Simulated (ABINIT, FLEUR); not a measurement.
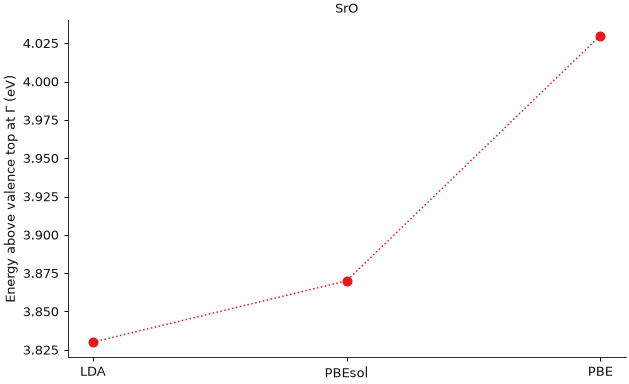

Lowest conduction level at Γ, counted from the valence-band top at Γ, by several methods on one cell of rocksalt SrO, space group Fm-3m, 2 atoms in the primitive cell; cubic a = 5.133 Å. All runs are with spin-orbit coupling and carry no moments. The smallest gap lies off these points.

| method | program | Γ (eV) |
| --- | --- | --- |
| LDA | ABINIT | 3.83 |
| PBEsol | ABINIT | 3.87 |
| PBE | ABINIT | 4.03 |

Q: What does r2SCAN give? It was run as: r2SCAN, all-electron, 7×7×7 k mesh, Fermi-Dirac smearing of 0.05 eV (FLEUR MaX-R8.1 (later development tree)).

A: A meta-GGA of this kind opens the gap over the LDA and GGA values shown, the highest of which is 4.03 eV (PBE) at Γ. r2SCAN gives 4.68 eV at Γ, which is +0.65 eV from PBE at Γ.

Q: How do the methods rank at Γ?

A: From low to high: LDA 3.83, PBEsol 3.87, PBE 4.03, r2SCAN 4.68 eV. Too close to rank are LDA against PBEsol (different potentials).

Settings. LDA: JTH PAW LDA v2.0, 9×9×9 k mesh, 626 eV cutoff, Fermi-Dirac smearing of 0.05 eV (ABINIT 10.8.3 (patched build)). PBEsol: JTH PAW PBE v2.0, 9×9×9 k mesh, 626 eV cutoff, Fermi-Dirac smearing of 0.05 eV (ABINIT 10.8.3 (patched build)). PBE: JTH PAW PBE v2.0, 9×9×9 k mesh, 626 eV cutoff, Fermi-Dirac smearing of 0.05 eV (ABINIT).

These are four of the 14 methods that were run on this cell. The runs come from different programs and meshes, which adds differences of its own. LDA, GGA and most meta-GGA functionals understate gaps. PBEsol: the PAW data sets were made with another functional. r2SCAN: the meta-GGA is that of a development version, with a GGA for the radial functions and cores and without core tails. Over all k points computed the smallest gap is 3.13 eV in LDA, 3.18 eV in PBEsol, 3.29 eV in PBE and 3.75 eV in r2SCAN, and such a mesh can miss a smaller one.

Wall-clock times with 2 atoms in the input: PBEsol band structure with spin-orbit coupling in ABINIT, 3.3 min; LDA band structure with spin-orbit coupling in ABINIT, 4 min; PBE band structure with spin-orbit coupling in ABINIT, 4.2 min. They ran on one thread of Arm Neoverse V1 or Arm Neoverse V2. The times give a sense of scale, and aren't a controlled comparison. The hosts were shared with other jobs, which can slow a run.
